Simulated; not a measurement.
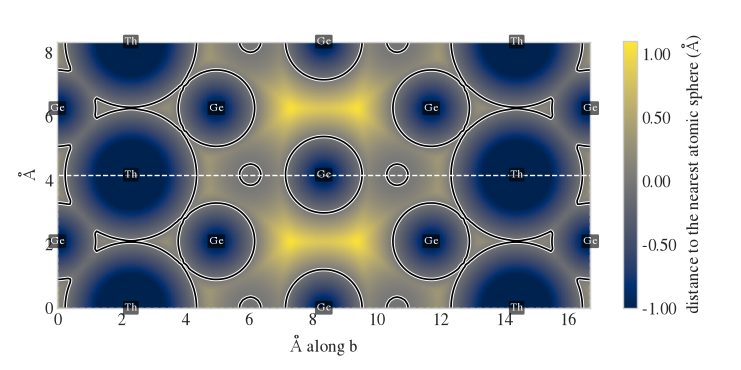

Map of the distance to the nearest atomic sphere in ThGe2 in space group Cmmm, computed on the section x = 0.000 (parallel to b and c; the dashed line is one cell). The black line marks the spheres' surfaces; positive values are empty space; unlabelled circles belong to atoms above or below the section.

Hard-sphere model; covalent radii (Cordero): Ge 1.20 Å, Th 2.06 Å.

Origin of the cell: coordinates from a relaxation at fixed volume with the program, DFT PBE, scalar-relativistic, plane waves, PAW.

```cif
data_structure
_symmetry_space_group_name_H-M 'P 1'
_symmetry_Int_Tables_number 1
_cell_length_a 4.0623
_cell_length_b 16.7039
_cell_length_c 4.1720
_cell_angle_alpha 90.000
_cell_angle_beta 90.000
_cell_angle_gamma 90.000
_cell_volume 283.09
loop_
_atom_site_label
_atom_site_type_symbol
_atom_site_fract_x
_atom_site_fract_y
_atom_site_fract_z
_atom_site_occupancy
Ge1 Ge 0.00000 0.70155 0.50000 1
Ge2 Ge 0.50000 0.79845 0.50000 1
Ge3 Ge 0.50000 0.00000 0.00000 1
Ge4 Ge 0.00000 0.00000 0.50000 1
Th1 Th 0.00000 0.86211 0.00000 1
Th2 Th 0.50000 0.63789 0.00000 1
Ge5 Ge 0.50000 0.20155 0.50000 1
Ge6 Ge 0.00000 0.29845 0.50000 1
Ge7 Ge 0.00000 0.50000 0.00000 1
Ge8 Ge 0.50000 0.50000 0.50000 1
Th3 Th 0.50000 0.36211 0.00000 1
Th4 Th 0.00000 0.13789 0.00000 1
```

Q: Where is the largest hole in this section, and how large is it?

A: At 0.000, 0.564, 0.500 (fractional), where the distance reaches 1.10 Å; it is enclosed by 5 Ge + 4 Th. It is the largest hole of the crystal.

Q: How much of the crystal lies outside the spheres?

A: About 28 % of the cell's volume, and 35 % of this section's area.

Q: What can pass through?

A: The largest sphere that fits anywhere has a diameter of 2.19 Å; the largest that can travel through the crystal, about 0.6 Å.

Time and hardware: the PBE fixed-volume relaxation behind this (6 atoms in its input) took 15 s on 8 threads of Arm Neoverse V1. Launch command: `dft run input.yaml --threads 8 --pin off --max-ram 12288MiB --backend cpu --events-out ev --progress --plain --runs-dir out`. The host was shared, and the program was a development build.
